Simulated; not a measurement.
```
Ag
1.0
     2.94609    0.00000    0.00000
    -1.47305    2.55139    0.00000
     0.00000    0.00000   21.61395
Ag
9
Direct
  0.66667 0.33333 0.33333
  0.33333 0.66667 0.66667
  0.00000 0.00000 0.00000
  0.00000 0.00000 0.77772
  0.66667 0.33333 0.11105
  0.33333 0.66667 0.44439
  0.66667 0.33333 0.55561
  0.33333 0.66667 0.88895
  0.00000 0.00000 0.22228
```

Space group R-3m. This isn't the usual form at ambient conditions. The cell comes from a database of computed structures, not from a measurement.

Method: DFT PBE, scalar-relativistic, plane waves, PAW.

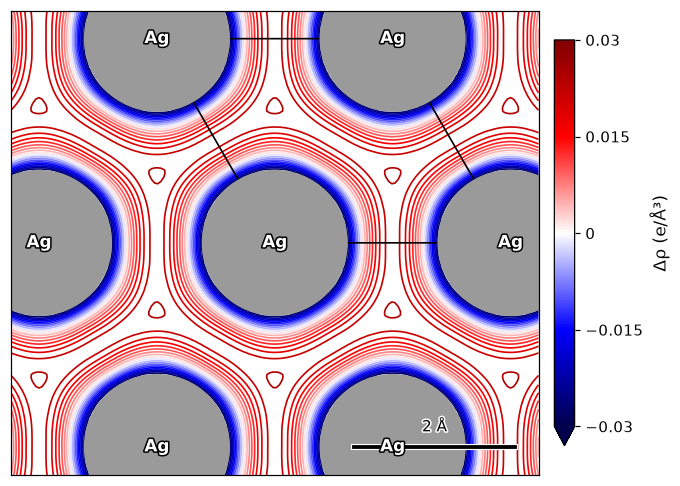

Ag. Deformation density (self-consistent density less superposed neutral spherical atoms): a map on the (001) plane of the conventional cell, with grey discs over the atomic cores. Cores are masked to 0.9 Å (Ag).

The plotted fields are those of the smooth pseudo-waves, so they aren't physical inside the PAW spheres.

Q: What does the deformation density say about the bonding?

A: Ag–Ag (2.94 Å): Δρ is +0.02 e/Å³ at the midpoint. Over the whole cell, outside the masked cores, the largest gain, 0.03 e/Å³, lies 1.8 Å from a silver nucleus, and the largest loss lies at the edge of the masked core of Ag. In all about 0.20 e an atom is rearranged against the free atoms.

The run took 2.5 min on 1 thread of Arm Neoverse N1, on a shared host, peak memory 1.1 GiB.
